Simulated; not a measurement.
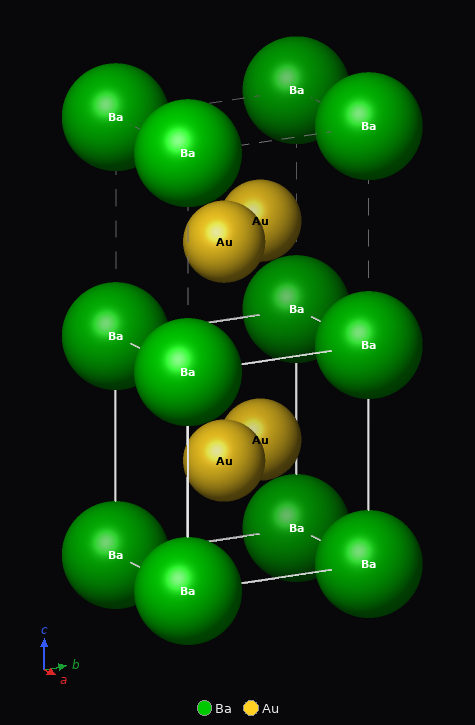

Shown here is a spheres-only view of the crystal, taken slightly off an axis. The drawing covers 1×1×2 cells, and the solid lines enclose one conventional unit cell.

Explain the picture.

Chemical formula BaAu$_{2}$. Space group: P6/mmm (No. 191). Lattice: primitive hexagonal. In terms of structure types, this is AlB₂ type. With Z = 1, the cell contains 1 Ba, 2 Au. Ba is coordinated by twelve Au. The coordination shell of Au holds six Ba and three Au.

The initial geometry was a structure as deposited in the Crystallography Open Database. The cell was then strained or its atoms displaced on purpose. It was run through an electronic-structure code as a DFT input.

Time and hardware: the run behind this needed 18 s of wall time on one thread of Intel Xeon Platinum 8488C (Sapphire Rapids). Shared host; development build.
